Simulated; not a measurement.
**Geometry relaxation of Pt12S (part 2 of 2)**

Pt12S (slab, 13 atoms in the cell); DFT PBE, scalar-relativistic, plane waves, PAW, PAW set soft_1, no spin polarisation; cutoff 420 eV, 5×5×1 k-mesh, Gaussian smearing of 0.1 eV. The structure derives from an entry of the Crystallography Open Database. The input holds or restrains some coordinates.

Geometry of the input (Å; fractional positions):
```
5.6143  0.0000  0.0000
0.0000  5.6143  0.0000
0.0000  0.0000  19.3514
Pt 0.2500  0.2500  0.2067
Pt 0.2500  0.7500  0.2067
Pt 0.7500  0.2500  0.2067
Pt 0.7500  0.7500  0.2067
Pt 0.0000  0.0000  0.3063
Pt 0.0000  0.5000  0.3063
Pt 0.5000  0.0000  0.3063
Pt 0.5000  0.5000  0.3063
Pt 0.2500  0.2500  0.4057
Pt 0.2500  0.7500  0.4057
Pt 0.7500  0.2500  0.4057
Pt 0.7500  0.7500  0.4057
S  0.3333  0.3333  0.5104
```

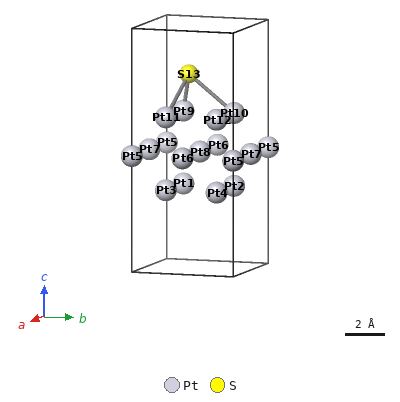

*The geometry at step 1 of the log (ball-and-stick view of the cell of the calculation, with the vacuum cut short, seen slightly off an axis; atoms are numbered from 1 in the order of the input).*

What the program printed, continued:
```
relax step   2: F+E_penalty+E_count = -151191.61463733 eV  Δ(F+E_penalty+E_count) = -1.012e-4 eV  max|allowed force component| = 4.715e-4 eV/Å  Δτ_max = 0.0033 Å  (7 SCF iters, accepted)
WARN: The output density's exchange-correlation potential varies sharply where the density is thin. Do not read a vacuum level from v_tot or v_xc, or from such a field of the output density. On a cell that repeats whose density bears no net charge and no dipole along the vacuum's axis use v_es (v_loc + v_h of the components); under efield.dipole_correction with no amplitude use v_es + v_field, which holds any external_charges[].barrier, or the levels of the report's work_function block, which leave it out; under a non-zero efield.amplitude the vacuum is tilted and has no level; on a cell that repeats and bears such a dipole with no correction it is tilted too, and efield.dipole_correction with no amplitude gives each side of its ramp a level where efield: is served; in a cell that repeats whose density bears a net charge (total_charge, or a fill off its count) it is curved and has none; of a slab under crystal.periodic whose density bears no net charge use v_es, which has a level on each side, short of where the two are joined; of another it falls or rises all the way out and has none; of a slab beside external_charges read slab_vacuum_level instead, which it has where they leave it neutral. The grid or the basis barely resolves most such structure, and the values can differ between equally converged runs; as a rule a tighter scf.convergence.dr2_threshold does not remove it. Where the density itself ripples (under the LDA too) a higher basis.ecutwfc lessens it. The files hold the spikes' plane waves up to the density's cutoff. Files: v_tot_of_output_density and the like, and their columns of v_z.tsv (output.write_potential); v_xc_of_output_density and the like, and their columns of v_comp_z.tsv (output.write_potential_components). Measured: with its Gaussian average of σ = 0.25 Å subtracted twice, the exchange-correlation potential is over 0.1 eV at 96 of the grid points where the equally averaged density (valence and model cores) is under 1e-3 e/Å³, and 0.165 eV at the most among them, at an averaged density of 1.0e-3 e/Å³. The input density's (outcome.potential() and, of a run that writes arrays, v_tot and v_xc) is over 0.1 eV, so measured, at 229 points of its own thin density, 0.166 eV at the most. See output.write_potential in the manual, Limitations
SCF converged after 7 iterations
Free energy (F): -151191.614637 eV
Harris-Foulkes:  -151191.614637 eV  (|F-HF|=6.06e-8)
Internal energy: -151191.463892 eV  (E = F + TS)
E sigma→0 (E₀):  -151191.539264 eV
Entropy (-TS):   -0.150746 eV (-11.596 meV/atom)
Fermi energy:    3.317774 eV
Dipole field:    D = 0.001457 V/Å  (p = 0.004912 e·Å, saw-weighted, corrected)
Work function:   Φ+ = 5.6194 eV   Φ− = 5.6476 eV
Levels:          The Fermi level and band energies are counted from a zero that moves with the ramp; work functions are not
--- Per-component energies (eV) ---
  E_band       = -5797.681307
  E_kinetic    = 7251.741356
  E_local      = -238312.541816  (includes V_loc(G=0)·N_el)
  E_nonlocal   = 2482.538992
  E_hartree    = 114959.281788
  E_xc         = -2861.709182
  E_vxc        = -3318.064939  (∫ρ·V_xc dr)
  E_paw        = -114414.809648  (= ΣΔE_a)
  E_vpaw       = -3820.266335  (= ΣTr[D̂ρ^β])
  E_aug_tail   = 0.014009  (compensation charges beyond the density's cutoff)
  E_efield     = 0.000004  (sawtooth field / dipole correction)
  E_vefield    = 0.292964  (∫n·V_field dr)
  E_ewald      = 79704.020606
  E_smearing   = -0.150746  (= −TS)
  E_closure    = -0.000000  (closes the sum)
  Σ components = -151191.614637   (vs F -151191.614637, Δ=0.00e0)
--- Forces (eV/Å), atoms counted from 1 ---
  atom   1  Pt    -0.02081805    -0.02081805    -0.00722308
  atom   2  Pt    -0.00654618     0.03026547     0.05986341
  atom   3  Pt     0.03026547    -0.00654618     0.05986341
  atom   4  Pt    -0.00585868    -0.00585868    -0.17408531
  atom   5  Pt     0.01440516     0.01440516    -0.06536949
  atom   6  Pt    -0.04817383    -0.01222348    -0.35284910
  atom   7  Pt    -0.01222348    -0.04817383    -0.35284910
  atom   8  Pt     0.06775650     0.06775650    -0.48051386
  atom   9  Pt    -0.59832878    -0.59832878     0.16338119
  atom  10  Pt    -0.00070722    -0.01203650     0.49150533
  atom  11  Pt    -0.01203650    -0.00070722     0.49150533
  atom  12  Pt     0.01068118     0.01068118     0.16731356
  atom  13  S      0.58159018     0.58159018    -0.00047152
  max |Σ_I F_I| component: 7.08e-5 eV/Å
--- Band table (eV; the first three rows and the last of 9) ---
  k-point 0: bands = ["-95.5963", "-95.2449", "-95.2408", "-95.2233", "-95.2181", "-94.6506", "-94.6504", "-94.5782", "-94.5577", "-94.5576", "-94.5378", "-94.4991", "-50.0746", "-49.6358", "-49.6161", "-49.5006", "-49.4933", "-49.4745", "-49.4698", "-49.4637", "-49.4416", "-49.4236", "-49.4070", "-49.2673", "-49.2623", "-49.2391", "-49.2366", "-48.9246", "-48.9240", "-48.8829", "-48.8803", "-48.8697", "-48.8690", "-48.8308", "-48.8304", "-48.6992", "-48.6940", "-48.6801", "-48.6787", "-48.6731", "-48.6705", "-48.6626", "-48.6618", "-48.5744", "-48.5589", "-48.5560", "-48.5403", "-48.4931", "-9.3142", "-5.5641", "-3.2508", "-3.2459", "-3.1677", "-3.0458", "-2.9884", "-2.9415", "-2.9143", "-2.6590", "-2.5647", "-2.4282", "-2.4206", "-1.6791", "-1.6184", "-1.4962", "-1.3543", "-1.2741", "-0.9342", "-0.8907", "-0.5278", "-0.5217", "-0.4174", "-0.2137", "-0.2110", "-0.0117", "0.0167", "0.0226", "0.0760", "0.0943", "0.1496", "0.1562", "0.1941", "0.1957", "0.5851", "0.8627", "0.9124", "1.2834", "1.3200", "1.3983", "1.6848", "1.8645", "1.8791", "1.9641", "2.0984", "2.1756", "2.3048", "2.3175", "2.3558", "2.6624", "2.7073", "2.7756", "2.8379", "3.0242", "3.0328", "3.0371", "3.0623", "3.1616", "3.2491", "3.2548", "3.3743", "3.4270", "3.4313", "3.6674", "3.9801", "4.1241", "4.1978", "4.3165", "4.5797", "5.0041", "5.0646", "5.1332", "5.1778", "5.8848", "6.9010", "6.9252", "7.2352", "7.4505", "7.6239", "8.5605", "8.9666", "9.7537", "10.0890", "10.5522", "10.5745", "10.9135"]
  k-point 1: bands = ["-95.5963", "-95.2443", "-95.2408", "-95.2234", "-95.2186", "-94.6506", "-94.6504", "-94.5779", "-94.5580", "-94.5573", "-94.5382", "-94.4992", "-50.0742", "-49.6324", "-49.6124", "-49.4945", "-49.4823", "-49.4708", "-49.4614", "-49.4562", "-49.4394", "-49.4228", "-49.4069", "-49.2871", "-49.2634", "-49.2593", "-49.2398", "-48.9221", "-48.9078", "-48.8815", "-48.8697", "-48.8651", "-48.8516", "-48.8346", "-48.8308", "-48.7037", "-48.6967", "-48.6947", "-48.6853", "-48.6816", "-48.6781", "-48.6718", "-48.6632", "-48.5725", "-48.5595", "-48.5561", "-48.5408", "-48.4933", "-9.3084", "-5.3311", "-3.3934", "-3.0298", "-2.9947", "-2.9201", "-2.8669", "-2.7855", "-2.7563", "-2.4970", "-2.4550", "-2.3867", "-2.3030", "-1.8258", "-1.5243", "-1.3514", "-1.3281", "-1.1740", "-1.0303", "-0.9007", "-0.6256", "-0.5765", "-0.5072", "-0.4439", "-0.2994", "-0.1182", "0.0378", "0.0645", "0.1038", "0.1536", "0.1781", "0.1983", "0.2583", "0.3989", "0.5307", "0.6922", "0.8214", "1.2822", "1.3288", "1.4197", "1.4548", "1.5523", "1.7242", "1.8953", "2.0652", "2.1087", "2.2417", "2.3027", "2.3160", "2.4126", "2.4456", "2.5375", "2.6307", "2.6580", "2.8217", "2.9719", "3.0047", "3.0825", "3.1529", "3.2440", "3.2554", "3.2878", "3.3550", "3.4169", "3.4784", "3.5135", "3.8095", "3.9064", "4.7891", "5.1903", "5.3518", "5.4369", "6.3414", "6.5732", "6.7019", "6.9834", "7.3567", "7.6803", "8.2459", "8.7836", "8.9210", "9.2085", "9.8135", "10.1106", "10.2857", "10.9916"]
  k-point 2: bands = ["-95.5963", "-95.2428", "-95.2414", "-95.2234", "-95.2195", "-94.6505", "-94.6504", "-94.5773", "-94.5586", "-94.5566", "-94.5388", "-94.4993", "-50.0734", "-49.6273", "-49.6060", "-49.4879", "-49.4789", "-49.4639", "-49.4497", "-49.4385", "-49.4173", "-49.4102", "-49.3842", "-49.3429", "-49.3155", "-49.2585", "-49.2441", "-48.9186", "-48.8814", "-48.8741", "-48.8701", "-48.8463", "-48.8310", "-48.8197", "-48.8013", "-48.7493", "-48.7325", "-48.7261", "-48.6947", "-48.6901", "-48.6757", "-48.6726", "-48.6650", "-48.5685", "-48.5621", "-48.5557", "-48.5417", "-48.4937", "-9.2993", "-4.7041", "-3.9265", "-2.7908", "-2.6823", "-2.5865", "-2.5075", "-2.4759", "-2.4128", "-2.3489", "-2.2321", "-2.1821", "-1.9712", "-1.9304", "-1.7673", "-1.4688", "-1.2920", "-1.0669", "-0.9689", "-0.8956", "-0.7928", "-0.7734", "-0.5733", "-0.2108", "-0.1782", "-0.1006", "-0.0075", "0.0240", "0.1508", "0.2610", "0.2764", "0.3131", "0.3517", "0.4410", "0.5795", "0.7088", "0.8211", "0.9188", "0.9547", "0.9833", "1.1391", "1.2567", "1.4237", "1.6349", "1.7092", "1.7359", "1.7976", "1.8454", "2.0063", "2.0590", "2.1536", "2.2093", "2.2188", "2.2831", "2.4546", "2.5404", "2.6858", "2.8407", "2.9229", "3.0531", "3.1699", "3.2311", "3.3317", "3.4087", "3.4647", "3.5365", "3.5821", "4.0572", "5.1936", "5.6540", "5.8751", "6.0521", "6.2582", "6.5762", "6.9095", "7.5890", "8.0122", "8.3035", "8.4628", "8.8075", "9.3102", "9.4184", "9.5273", "9.9166", "10.1940", "10.6339"]
  k-point 8: bands = ["-95.5963", "-95.2414", "-95.2408", "-95.2244", "-95.2205", "-94.6504", "-94.6504", "-94.5763", "-94.5576", "-94.5576", "-94.5398", "-94.4994", "-50.0723", "-49.6173", "-49.5974", "-49.4624", "-49.4580", "-49.4430", "-49.4228", "-49.4140", "-49.4003", "-49.3968", "-49.3871", "-49.3434", "-49.3313", "-49.3244", "-49.3178", "-48.8737", "-48.8727", "-48.8458", "-48.8441", "-48.8177", "-48.8162", "-48.8036", "-48.8026", "-48.7456", "-48.7432", "-48.7363", "-48.7345", "-48.7276", "-48.7237", "-48.6902", "-48.6899", "-48.5642", "-48.5606", "-48.5590", "-48.5431", "-48.4938", "-9.2873", "-3.8509", "-3.1691", "-3.1025", "-2.6205", "-2.1226", "-2.0549", "-1.9644", "-1.9164", "-1.8513", "-1.8155", "-1.6999", "-1.6030", "-1.5260", "-1.4218", "-1.4090", "-1.3516", "-1.2528", "-1.1915", "-1.1377", "-0.9186", "-0.7762", "-0.6346", "-0.5304", "-0.3700", "-0.2960", "-0.2260", "-0.1110", "-0.0885", "-0.0063", "0.1527", "0.2043", "0.4279", "0.4910", "0.6279", "0.7465", "0.7781", "0.7853", "0.9936", "1.0271", "1.1701", "1.2566", "1.2776", "1.2952", "1.3862", "1.4427", "1.5019", "1.6056", "1.6942", "1.7418", "1.7699", "1.7970", "1.9243", "1.9602", "2.0442", "2.1965", "2.2346", "2.2761", "2.3414", "2.4335", "2.6664", "3.0261", "3.1052", "3.1948", "3.2253", "3.3206", "3.3633", "3.5739", "3.8679", "4.3198", "4.7022", "5.4103", "6.2533", "6.8891", "7.3603", "8.2813", "9.0234", "9.8795", "10.0212", "10.2270", "10.3617", "10.5853", "10.8206", "10.8630", "10.9736", "11.1961"]
--- Relaxed structure (2 steps of the walk, 2 accepted, 0 SCFs on fresh bases) ---
  F+E_penalty+E_count = -151191.61463733 eV   max|allowed force component| = 4.715e-4 eV/Å
  atoms:
    - { symbol: Pt, position: [0.25, 0.25, 0.206703613] }
    - { symbol: Pt, position: [0.25, 0.7500000000000001, 0.206703613] }
    - { symbol: Pt, position: [0.7500000000000001, 0.25, 0.206703613] }
    - { symbol: Pt, position: [0.7500000000000001, 0.7500000000000001, 0.206703613] }
    - { symbol: Pt, position: [0.0, 0.0, 0.3062504943] }
    - { symbol: Pt, position: [0.0, 0.5, 0.3062504943] }
    - { symbol: Pt, position: [0.5, 0.0, 0.3062504943] }
    - { symbol: Pt, position: [0.5, 0.5, 0.3062504943] }
    - { symbol: Pt, position: [0.25, 0.25, 0.4057271127] }
    - { symbol: Pt, position: [0.25, 0.7500000000000001, 0.4057271127] }
    - { symbol: Pt, position: [0.7500000000000001, 0.25, 0.4057271127] }
    - { symbol: Pt, position: [0.7500000000000001, 0.7500000000000001, 0.4057271127] }
    - { symbol: S, position: [0.3333333333, 0.3333333333, 0.5105696795830141] }
```

Trajectory as extended XYZ (Å, eV, eV/Å), 2 frames, from step=1 to step=2:
```
13
Lattice="5.6143 0.0000 0.0000 0.0000 5.6143 0.0000 0.0000 0.0000 19.3514" Properties=species:S:1:pos:R:3:forces:R:3 step=1 energy=-151191.61454
Pt    1.4036    1.4036    4.0000   -0.0209  -0.0209  -0.0069
Pt    1.4036    4.2107    4.0000   -0.0065   0.0303   0.0604
Pt    4.2107    1.4036    4.0000    0.0303  -0.0065   0.0604
Pt    4.2107    4.2107    4.0000   -0.0058  -0.0058  -0.1752
Pt    0.0000    0.0000    5.9264    0.0136   0.0136  -0.0665
Pt    0.0000    2.8072    5.9264   -0.0485  -0.0118  -0.3545
Pt    2.8072    0.0000    5.9264   -0.0118  -0.0485  -0.3545
Pt    2.8072    2.8072    5.9264    0.0680   0.0680  -0.4826
Pt    1.4036    1.4036    7.8514   -0.6129  -0.6129   0.1100
Pt    1.4036    4.2107    7.8514   -0.0008  -0.0118   0.4918
Pt    4.2107    1.4036    7.8514   -0.0118  -0.0008   0.4918
Pt    4.2107    4.2107    7.8514    0.0108   0.0108   0.1671
S     1.8714    1.8714    9.8769    0.5964   0.5964   0.0593
13
Lattice="5.6143 0.0000 0.0000 0.0000 5.6143 0.0000 0.0000 0.0000 19.3514" Properties=species:S:1:pos:R:3:forces:R:3 step=2 energy=-151191.61464
Pt    1.4036    1.4036    4.0000   -0.0208  -0.0208  -0.0072
Pt    1.4036    4.2107    4.0000   -0.0065   0.0303   0.0599
Pt    4.2107    1.4036    4.0000    0.0303  -0.0065   0.0599
Pt    4.2107    4.2107    4.0000   -0.0059  -0.0059  -0.1741
Pt    0.0000    0.0000    5.9264    0.0144   0.0144  -0.0654
Pt    0.0000    2.8072    5.9264   -0.0482  -0.0122  -0.3528
Pt    2.8072    0.0000    5.9264   -0.0122  -0.0482  -0.3528
Pt    2.8072    2.8072    5.9264    0.0678   0.0678  -0.4805
Pt    1.4036    1.4036    7.8514   -0.5983  -0.5983   0.1634
Pt    1.4036    4.2107    7.8514   -0.0007  -0.0120   0.4915
Pt    4.2107    1.4036    7.8514   -0.0120  -0.0007   0.4915
Pt    4.2107    4.2107    7.8514    0.0107   0.0107   0.1673
S     1.8714    1.8714    9.8802    0.5816   0.5816  -0.0005
```

Key numbers:

| quantity | value |
| --- | --- |
| outcome | converged under the restraints of the input |
| electrons treated | 222 |
| free energy | −151191.6146 eV |
| work function, top face | 5.62 eV |
| work function, bottom face | 5.65 eV |
| Fermi energy | 3.318 eV |
| gap on the k-point mesh | none (metallic) |
| final volume | 609.97 Å³ |
| work function (upper face) | 5.62 eV |
| largest force (length of the vector) at the end, held atoms and coordinates included | 0.862 eV/Å |
| hardware | 8 threads of Arm Neoverse N1, 98 GiB of memory available, shared host |
| wall time | 50 s (CPU time 6.3 min) |
| peak memory | 3.1 GiB |

Warnings of the run: the exchange-correlation potential is rough where the density is thin. Spin–orbit coupling is left out, which matters for Pt.
